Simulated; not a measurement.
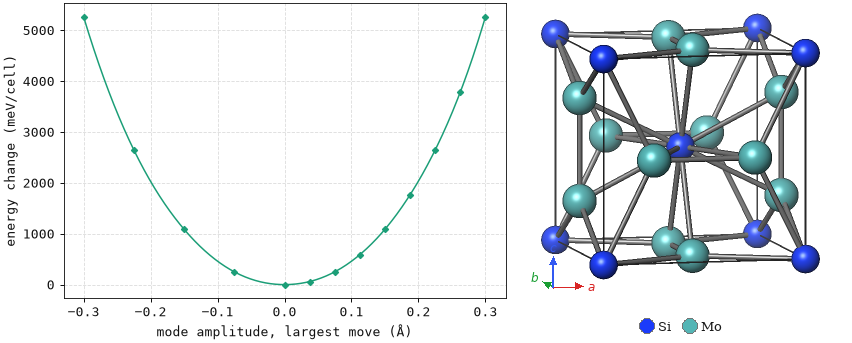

The figure shows the energy change against mode amplitude for SiMo₃, space group Pm-3n (No. 223). The cell is drawn beside the plot.

The given structure:
```
CELL_PARAMETERS angstrom
4.90645 0.00000 0.00000
0.00000 4.90645 0.00000
0.00000 0.00000 4.90645
ATOMIC_POSITIONS crystal
Si 0.00000 0.00000 0.00000
Si 0.50000 0.50000 0.50000
Mo 0.25000 0.00000 0.50000
Mo 0.50000 0.75000 0.00000
Mo 0.75000 0.00000 0.50000
Mo 0.50000 0.25000 0.00000
Mo 0.00000 0.50000 0.75000
Mo 0.00000 0.50000 0.25000
```

Displacement pattern for amplitude 1 (x, y, z for each atom, in the order of the cell):
| atom | x | y | z |
| --- | --- | --- | --- |
| Si1 | 0.00 | 0.00 | 0.00 |
| Si2 | 0.00 | 0.00 | 0.00 |
| Mo3 | −0.50 | 0.00 | 0.00 |
| Mo4 | 0.00 | 0.50 | 0.00 |
| Mo5 | 0.50 | 0.00 | 0.00 |
| Mo6 | 0.00 | −0.50 | 0.00 |
| Mo7 | 0.00 | 0.00 | −1.00 |
| Mo8 | 0.00 | 0.00 | 1.00 |

Calculation: a normal mode of the cell frozen into a crystal at growing amplitude, by plane-wave density functional theory with PAW datasets, free energies less that of the undisturbed cell, pressure positive in compression; scalar-relativistic. Level: PBE, no spin polarisation.

- wave cutoff: 420 eV
- k mesh: 8×8×8
- occupations: Gaussian
- smearing width: 0.15 eV
- k shift: (0, 0, 0) (mesh steps)
- start: relaxed

The points at mode amplitude −0.225, −0.075, 0.15 and 0.3 follow from computed ones by symmetry.

From this curve and the settings, what does the calculation give for the force along the mode and pressure at the same points?

The force along the mode falls from 44.9 eV/Å at mode amplitude −0.3000 Å to −44.9 eV/Å at 0.3000 Å, and changes sign near 0.000 Å. The pressure goes from 25.2 GPa at mode amplitude −0.3000 Å to 25.2 GPa at 0.3000 Å, not monotonically, with a low of 0.0 GPa at 0.0000 Å.

| mode amplitude, largest move (Å) | force along the mode (eV/Å) | pressure (GPa) |
| --- | --- | --- |
| −0.3000 | 44.9 | 25.2 |
| −0.2250 | 26.6 | 13.5 |
| −0.1500 | 15.6 | 6.0 |
| −0.0750 | 7.0 | 1.5 |
| 0.0000 | 0.0 | 0.0 |
| 0.0375 | −3.3 | 0.4 |
| 0.0750 | −7.0 | 1.5 |
| 0.1125 | −11.1 | 3.4 |
| 0.1500 | −15.6 | 6.0 |
| 0.1875 | −20.6 | 9.3 |
| 0.2250 | −26.6 | 13.5 |
| 0.2625 | −34.5 | 18.7 |
| 0.3000 | −44.9 | 25.2 |

Caveats: atoms far too close at some points of the scan.

Cost: 9 of the runs behind this (PBE single point; inputs of 8 atoms) needed 17 to 65 s of wall time each (median 45 s), on 2 threads of AMD EPYC (Zen 3) or AMD EPYC 7571. Launch command: `dft run input.yaml --threads 2 --pin off --max-ram 5120MiB --backend cpu --events-out ev --progress --plain --runs-dir out`. The hosts were shared, and the program was a development build.
